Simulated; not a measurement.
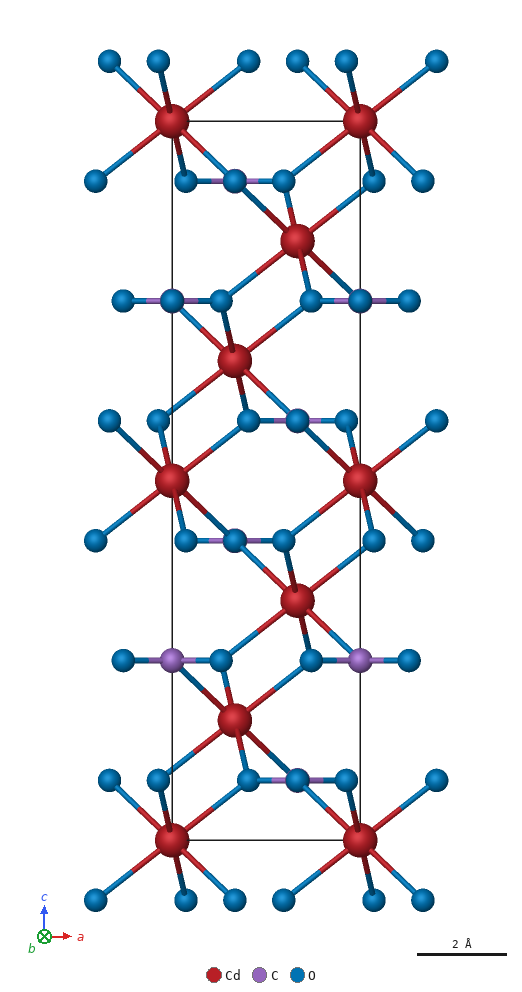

Shown here is a ball-and-stick view of the crystal, taken along the b axis. The conventional unit cell (solid box) is repeated to 1×2×1 cells. A few atoms beyond the faces are included.

The lattice constants are a = 4.92 Å, b = 4.92 Å, c = 16.30 Å, α = 90.00°, β = 90.00°, γ = 120.00°.

The composition is CdCO3.

Question: Which Bravais lattice does it have?

Answer: Rhombohedral (trigonal R) lattice; the crystal system is trigonal.

Question: What lies around Cd?

Answer: Six O in an octahedral arrangement at about 2.3 Å.

Question: Which atoms are bonded to O?

Answer: Each O has two Cd and one C in a distorted trigonal planar arrangement (about 2.3 Å to Cd, 1.3 Å to C).

Question: In how many dimensions do the bonds extend?

Answer: The bonds build a three-dimensional framework.

The structure comes from a structure as deposited in the Crystallography Open Database. Earlier steps of the study may have refined or changed the cell and positions. An electronic-structure calculation with the program was run on it.

At this level of theory the cell isn't at rest (compressed, at 8 GPa and force components up to 0.8 eV/Å), so its distances can differ from those at equilibrium, the more so the softer the solid.

The run behind this (10 atoms in its input) took 2.3 s (wall time) on 2 threads of Arm Neoverse V1, with a peak memory of 0.43 GiB. Command: `dft run input.yaml --threads 2 --pin off --max-ram 5120MiB --backend cpu --events-out ev --progress --plain --runs-dir out`. The host was shared, and the program was a development build.
